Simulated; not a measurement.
# Molecular dynamics, with input and output: Mg8HO8 (part 4 of 4)

Continued. System: Mg8HO8 (defect cell, 17 atoms in the cell). Method: DFT PBE, scalar-relativistic, plane waves, PAW, PAW set soft_1, spin-polarised; cutoff 420 eV, 2×2×2 k-mesh, Fermi–Dirac smearing of 0.05 eV, collinear spins. The structure derives from an entry of the Crystallography Open Database. It belongs to a series of runs on one base structure; here: dynamics from the last frame of the run before.

Geometry of the input (Å; fractional positions):
```
0.0000  3.8650  3.8650
3.8650  0.0000  3.8650
3.8650  3.8650  0.0000
Mg -0.0051  0.0146  0.0055
O  0.2614  0.2678  0.2357
Mg -0.0026  -0.0136  0.5074
O  0.2540  0.2480  0.7569
Mg -0.0118  0.5024  0.0096
O  0.2338  0.7516  0.2386
Mg 0.0135  0.4955  0.4936
O  0.2364  0.7501  0.7659
Mg 0.5137  0.0065  -0.0122
O  0.7425  0.2480  0.2644
Mg 0.4798  0.0015  0.5150
O  0.7661  0.2473  0.7521
Mg 0.5084  0.4942  -0.0156
O  0.7474  0.7537  0.2463
Mg 0.5082  0.4970  0.4975
O  0.7469  0.7407  0.7459
H  0.3709  0.8728  0.3717
```

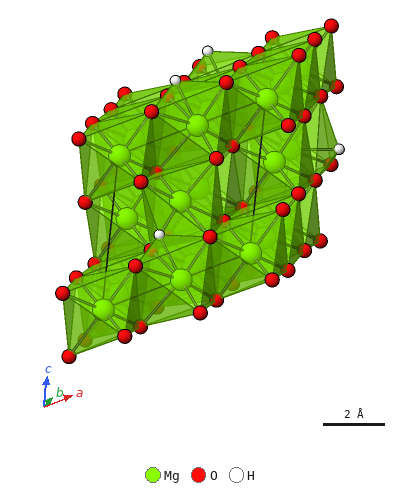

**Figure 1.** The geometry at step 203 of the log (polyhedral view of the cell of the calculation, seen slightly off an axis; polyhedra are completed across the faces of the cell).

### Trajectory as extended XYZ, continued
```
17
Lattice="0.0000 3.8650 3.8650 3.8650 0.0000 3.8650 3.8650 3.8650 0.0000" Properties=species:S:1:pos:R:3:forces:R:3 step=157 time_fs=78.5 energy=-19954.81967 temperature=693.1
Mg    0.0160    0.0175   -0.0804   -0.8022  -0.4626   1.8129
O     1.9327    1.9243    1.9668    1.2638  -0.2359   0.8686
Mg    1.9715    1.9382    0.0136   -1.1149  -0.0610   0.0252
O     3.9583    3.8209    2.0065   -1.9351   0.5230  -2.6469
Mg    1.9524    0.0389    1.8762   -0.0189  -0.5186   0.2015
O     3.8169    1.9033    3.9211   -0.4285  -0.6349  -1.2542
Mg    3.9142    1.8909    1.9426   -1.3510   2.2319   0.8173
O     5.7708    3.8770    3.7937    1.7883   0.7942   0.0295
Mg    0.0302    1.9086    1.9796   -0.2896   0.3338  -0.0881
O     1.8778    3.8704    3.7637    1.0080  -0.3656   1.5638
Mg    1.9438    3.8826    1.8770    0.8420  -0.6918   0.5056
O     3.8287    5.8080    3.9109    0.9608   0.0993  -0.6503
Mg    1.9188    1.8830    3.9889   -0.1143   1.1427  -2.5119
O     3.8451    3.9685    5.7983   -0.7306  -1.7756  -0.1673
Mg    3.8047    3.8651    3.8075    0.0215  -0.0720   1.1838
O     5.7966    5.8035    5.8419    0.9640   0.1160  -0.0990
H     4.8039    2.9537    4.7774   -0.0632  -0.4231   0.4095
17
Lattice="0.0000 3.8650 3.8650 3.8650 0.0000 3.8650 3.8650 3.8650 0.0000" Properties=species:S:1:pos:R:3:forces:R:3 step=166 time_fs=83.0 energy=-19954.67102 temperature=625.4
Mg   -0.0027    0.0119   -0.0785   -0.2009  -0.0926   2.2549
O     1.9100    1.9376    1.9695    1.8074  -0.7163   0.6055
Mg    1.9506    1.9240   -0.0144   -1.0377   0.2030   0.8331
O     3.9550    3.7919    1.9716   -1.7718   1.0260  -1.4069
Mg    1.9411    0.0456    1.8589    0.0874  -0.5029   0.6743
O     3.8040    1.9133    3.9453   -0.4333  -0.9475  -1.8708
Mg    3.9031    1.8664    1.9112   -1.2072   2.8474   1.6375
O     5.8210    3.8977    3.8117    0.3642  -0.0898  -0.3406
Mg    0.0246    1.9614    2.0271   -0.8742  -1.1488  -0.3376
O     1.8664    3.8322    3.7761    1.4177   0.4342   1.0327
Mg    1.9768    3.8772    1.8447    0.2685  -0.8558   1.0850
O     3.8395    5.7841    3.9124    0.2875   0.2950  -0.5795
Mg    1.9071    1.8990    3.9825    0.4099   0.9482  -2.1518
O     3.8544    3.9679    5.8316   -0.8979  -1.7633  -0.7543
Mg    3.8397    3.8808    3.8229   -0.1642  -0.7123   0.3482
O     5.8012    5.7953    5.8580    0.7159   0.2317  -0.5992
H     4.6834    2.8390    4.8332    1.2287   0.8439  -0.4304
17
Lattice="0.0000 3.8650 3.8650 3.8650 0.0000 3.8650 3.8650 3.8650 0.0000" Properties=species:S:1:pos:R:3:forces:R:3 step=175 time_fs=87.5 energy=-19954.65724 temperature=622.1
Mg   -0.0227    0.0056   -0.0589    0.9448   0.2621   1.9588
O     1.9085    1.9423    1.9796    1.6084  -1.0608   0.2317
Mg    1.9214    1.9111   -0.0360   -0.6587  -0.0358   1.2316
O     3.9308    3.7752    1.9195   -0.9173   1.3143   0.1277
Mg    1.9303    0.0482    1.8469    0.0533  -0.5688   1.0293
O     3.7865    1.9127    3.9478    0.1964  -0.4669  -1.5449
Mg    3.8825    1.8639    1.8928   -0.6813   2.2594   2.1152
O     5.8757    3.9181    3.8251   -1.0891  -0.3961  -1.1433
Mg    0.0128    2.0061    2.0709   -0.4783  -1.4647  -1.9461
O     1.8717    3.7992    3.8010    1.3235   1.3637   0.2996
Mg    2.0121    3.8654    1.8212   -0.2505  -0.2614   2.0630
O     3.8540    5.7636    3.9071   -0.3571   0.3989  -0.1743
Mg    1.8988    1.9224    3.9591    0.8558   0.4476  -1.3621
O     3.8531    3.9464    5.8559   -0.6293  -1.0781  -1.1916
Mg    3.8735    3.8909    3.8411   -0.4791  -1.3702  -0.3410
O     5.8142    5.7897    5.8669    0.0921   0.2111  -1.0572
H     4.7646    2.8550    4.8264    0.4662   0.4457  -0.2965
17
Lattice="0.0000 3.8650 3.8650 3.8650 0.0000 3.8650 3.8650 3.8650 0.0000" Properties=species:S:1:pos:R:3:forces:R:3 step=185 time_fs=92.5 energy=-19954.37997 temperature=492.5
Mg   -0.0357    0.0008   -0.0196    2.1826   0.4075   0.5891
O     1.9286    1.9329    1.9936    0.5703  -0.9246  -0.3919
Mg    1.8831    1.8960   -0.0489    0.0058  -0.5368   1.1303
O     3.8918    3.7752    1.8640    0.5671   1.3901   1.7296
Mg    1.9188    0.0457    1.8432    0.0456  -0.6699   1.2550
O     3.7706    1.9057    3.9290    1.0826   0.2172  -0.8955
Mg    3.8535    1.8815    1.8918    0.1529   0.8252   2.0447
O     5.9210    3.9357    3.8235   -2.2837  -0.2888  -1.7151
Mg   -0.0044    2.0421    2.1011    0.3744  -1.6721  -3.4935
O     1.8961    3.7823    3.8327    0.8492   2.1374  -0.4864
Mg    2.0488    3.8504    1.8148   -1.0280   0.7310   2.8874
O     3.8651    5.7465    3.8992   -0.7277   0.4586   0.4212
Mg    1.8973    1.9524    3.9205    0.9549  -0.3604  -0.3240
O     3.8432    3.9080    5.8665   -0.0446   0.2202  -1.1487
Mg    3.9062    3.8894    3.8584   -0.9883  -1.4817  -0.7128
O     5.8294    5.7864    5.8620   -0.6955   0.1183  -1.1731
H     4.9362    2.9579    4.7609   -1.0177  -0.5714   0.2835
17
Lattice="0.0000 3.8650 3.8650 3.8650 0.0000 3.8650 3.8650 3.8650 0.0000" Properties=species:S:1:pos:R:3:forces:R:3 step=194 time_fs=97.0 energy=-19954.29639 temperature=455.2
Mg   -0.0299   -0.0002    0.0211    2.1630   0.1977  -1.0773
O     1.9545    1.9128    2.0014   -0.4189  -0.3456  -0.9352
Mg    1.8485    1.8784   -0.0510    0.8442  -0.2469   0.8593
O     3.8632    3.7930    1.8352    1.7612   1.2420   2.8046
Mg    1.9090    0.0378    1.8504    0.1907  -0.7500   1.3299
O     3.7690    1.9015    3.8999    1.2076   0.3275  -0.6011
Mg    3.8284    1.9049    1.9078    0.9995  -0.3312   1.2996
O     5.9334    3.9473    3.8014   -2.6998  -0.6374  -1.0189
Mg   -0.0173    2.0602    2.1000    0.5931  -2.2612  -3.2454
O     1.9292    3.7935    3.8555    0.2928   2.0596  -0.9473
Mg    2.0730    3.8423    1.8322   -2.3672   0.9197   2.1233
O     3.8662    5.7369    3.8969   -0.7082   0.5759   0.5847
Mg    1.9038    1.9767    3.8826    0.5753  -1.0127   0.5578
O     3.8333    3.8757    5.8616    0.3824   1.4625  -0.5833
Mg    3.9277    3.8761    3.8681   -1.1511  -0.7320  -0.8344
O     5.8349    5.7850    5.8428   -1.1595   0.0441  -0.8836
H     4.9237    2.9562    4.7552   -0.5049  -0.5121   0.5673
17
Lattice="0.0000 3.8650 3.8650 3.8650 0.0000 3.8650 3.8650 3.8650 0.0000" Properties=species:S:1:pos:R:3:forces:R:3 step=203 time_fs=101.5 energy=-19954.48254 temperature=548.8
Mg   -0.0075    0.0002    0.0536    0.9607  -0.1766  -2.2195
O     1.9759    1.8885    1.9983   -0.9926   0.2930  -1.0774
Mg    1.8206    1.8593   -0.0462    1.7622   0.7665   0.5302
O     3.8549    3.8258    1.8396    1.9601   0.9250   2.9514
Mg    1.9007    0.0238    1.8681    0.4824  -0.7804   1.0608
O     3.7816    1.9009    3.8633    0.6862   0.1101  -0.3386
Mg    3.8112    1.9262    1.9342    1.6939  -0.9318   0.1138
O     5.9140    3.9509    3.7676   -2.0868  -1.2010   0.4527
Mg   -0.0259    2.0603    2.0737    0.1448  -2.8038  -1.7690
O     1.9660    3.8290    3.8673   -0.2933   1.0211  -1.0248
Mg    2.0786    3.8413    1.8664   -3.1393   0.7927   0.6766
O     3.8588    5.7346    3.9012   -0.4639   0.8205   0.2865
Mg    1.9148    1.9931    3.8489    0.0097  -1.3197   1.2398
O     3.8278    3.8606    5.8497    0.5741   2.0602   0.1271
Mg    3.9405    3.8569    3.8714   -0.7409   0.1610  -0.5959
O     5.8266    5.7842    5.8128   -1.1793   0.0119  -0.4251
H     4.8220    2.8658    4.8452    0.6221   0.2512   0.0115
17
Lattice="0.0000 3.8650 3.8650 3.8650 0.0000 3.8650 3.8650 3.8650 0.0000" Properties=species:S:1:pos:R:3:forces:R:3 step=212 time_fs=106.0 energy=-19954.69186 temperature=654.7
Mg    0.0226   -0.0007    0.0691   -0.3935  -0.4732  -2.2432
O     1.9857    1.8674    1.9825   -1.0822   0.6923  -0.7161
Mg    1.8067    1.8462   -0.0371    2.4694   1.7083   0.1480
O     3.8694    3.8699    1.8789    0.9394   0.3815   1.8054
Mg    1.8963    0.0037    1.8940    0.8932  -0.6369   0.2574
O     3.8024    1.9017    3.8229    0.0100  -0.0772   0.4649
Mg    3.8073    1.9404    1.9614    1.8625  -0.9790  -1.1761
O     5.8699    3.9404    3.7389   -0.5494  -1.1661   1.7333
Mg   -0.0336    2.0382    2.0330   -0.4056  -2.4889  -0.3845
O     1.9993    3.8765    3.8670   -0.8188  -0.5834  -0.6949
Mg    2.0599    3.8468    1.9065   -2.5080   0.7762  -0.3377
O     3.8459    5.7423    3.9089   -0.1179   1.0698  -0.1731
Mg    1.9260    1.9993    3.8248   -0.4356  -1.3006   1.5112
O     3.8291    3.8693    5.8390    0.5764   1.4645   0.5827
Mg    3.9472    3.8388    3.8702   -0.4976   0.7798  -0.0152
O     5.8043    5.7835    5.7776   -0.7441   0.0288   0.0228
H     4.8273    2.8227    4.9306    0.8018   0.8041  -0.7848
17
Lattice="0.0000 3.8650 3.8650 3.8650 0.0000 3.8650 3.8650 3.8650 0.0000" Properties=species:S:1:pos:R:3:forces:R:3 step=222 time_fs=111.0 energy=-19954.79511 temperature=710.8
Mg    0.0527   -0.0060    0.0660   -1.2514  -0.5115  -1.4046
O     1.9814    1.8536    1.9553   -0.9373   0.8837   0.0076
Mg    1.8143    1.8473   -0.0257    2.7686   1.9731  -0.2462
O     3.8977    3.9237    1.9467   -0.6091  -0.6372  -0.2882
Mg    1.9000   -0.0245    1.9249    1.3041  -0.1041  -0.8255
O     3.8258    1.9015    3.7858   -0.5239  -0.1979   1.7753
Mg    3.8197    1.9473    1.9806    1.1681  -0.5974  -2.2760
O     5.8142    3.9134    3.7310    1.5004  -0.2227   2.0593
Mg   -0.0446    1.9919    1.9829    0.3238  -0.4950  -0.1959
O     2.0248    3.9207    3.8573   -1.1886  -2.0747  -0.0376
Mg    2.0166    3.8604    1.9484   -0.8833   0.8252  -0.6182
O     3.8299    5.7659    3.9148    0.2611   1.0655  -0.5885
Mg    1.9345    1.9939    3.8117   -0.6944  -1.1187   1.1529
O     3.8386    3.8984    5.8351    0.3535  -0.0662   0.6704
Mg    3.9493    3.8261    3.8687   -1.0072   1.4007   0.5143
O     5.7695    5.7833    5.7387    0.0959   0.0823   0.4700
H     4.9697    2.9195    4.8812   -0.6804  -0.2051  -0.1691
17
Lattice="0.0000 3.8650 3.8650 3.8650 0.0000 3.8650 3.8650 3.8650 0.0000" Properties=species:S:1:pos:R:3:forces:R:3 step=231 time_fs=115.5 energy=-19954.56675 temperature=606.2
Mg    0.0697   -0.0150    0.0511   -1.4778  -0.1846  -0.5367
O     1.9657    1.8524    1.9304   -0.4405   0.9218   0.6466
Mg    1.8443    1.8647   -0.0173    2.3573   1.5522  -0.3059
O     3.9168    3.9643    2.0056   -1.3841  -1.8165  -1.8526
Mg    1.9141   -0.0508    1.9464    1.2829   0.6588  -1.2993
O     3.8406    1.8988    3.7736   -0.8104  -0.3617   2.0309
Mg    3.8407    1.9486    1.9794    0.0130  -0.0518  -2.3667
O     5.7817    3.8856    3.7496    2.7176   0.6705   1.5986
Mg   -0.0524    1.9451    1.9361    0.6986   1.1014   0.1969
O     2.0329    3.9353    3.8478   -1.2923  -2.4090   0.5941
Mg    1.9689    3.8791    1.9810    0.0952   0.1291  -1.0771
O     3.8187    5.8007    3.9130    0.5460   0.5917  -0.8123
Mg    1.9365    1.9796    3.8095   -0.7086  -0.9251   0.4169
O     3.8516    3.9250    5.8401   -0.1316  -1.0378   0.5283
Mg    3.9427    3.8262    3.8715   -1.5995   1.7262   0.7119
O     5.7389    5.7841    5.7095    0.9465   0.1312   0.8746
H     4.9933    2.9831    4.8010   -0.8126  -0.6965   0.6520
17
Lattice="0.0000 3.8650 3.8650 3.8650 0.0000 3.8650 3.8650 3.8650 0.0000" Properties=species:S:1:pos:R:3:forces:R:3 step=240 time_fs=120.0 energy=-19954.63952 temperature=646.5
Mg    0.0751   -0.0253    0.0317   -1.4691   0.4439   0.2592
O     1.9448    1.8620    1.9132    0.3620   0.5873   1.1111
Mg    1.8929    1.8945   -0.0111    1.2411   0.9841  -0.2397
O     3.9199    3.9831    2.0430   -1.3682  -2.7267  -2.5058
Mg    1.9382   -0.0720    1.9581    0.6855   1.3632  -1.0432
O     3.8458    1.8917    3.7849   -0.7958  -0.4719   1.0409
Mg    3.8621    1.9494    1.9598   -1.0051   0.5071  -1.4739
O     5.7807    3.8652    3.7881    2.4092   0.8726   1.2113
Mg   -0.0549    1.9063    1.8909    0.4682   1.7614   0.8555
O     2.0254    3.9217    3.8453   -1.1791  -1.7332   1.0360
Mg    1.9218    3.8989    2.0047    0.8419  -0.6971  -1.8994
O     3.8140    5.8423    3.9013    0.8020  -0.3813  -0.8662
Mg    1.9328    1.9577    3.8108   -0.5564  -0.7786  -0.2213
O     3.8628    3.9400    5.8514   -0.7697  -1.1080   0.2555
Mg    3.9239    3.8399    3.8797   -1.1786   1.5470   0.6162
O     5.7196    5.7865    5.6908    1.5776   0.1440   1.2617
H     4.8724    2.9243    4.8329   -0.0654  -0.3136   0.6021
```

### Key numbers

| quantity | value |
| --- | --- |
| outcome | finished |
| mean temperature over the second half | 601 K |
| trajectory | 240 steps, 120 fs |
| ensemble | nvt_nose_hoover |
| temperature in the input | 840.0 K |
| time step | 0.5 fs |
| electrons treated | 129 |
| potential energy (free energy of the electrons) (last step) | −19954.6395 eV |
| Fermi energy (last step) | 16.290 eV |
| net moment of the cell (last step) | 0.75 μB |
| integrated absolute moment (last step) | 0.79 μB |
| largest force (length of the vector) (last step) | 3.948 eV/Å |
| wall time | 30 min |
| peak memory | 0.46 GiB |

### Remarks

The input asks for low accuracy. The k-point mesh may be coarse for a cell of this size, so the results may not be converged. So short a trajectory is not equilibrated.

Hardware: one thread of Arm Neoverse V1. The host was shared, and the program was a development build.
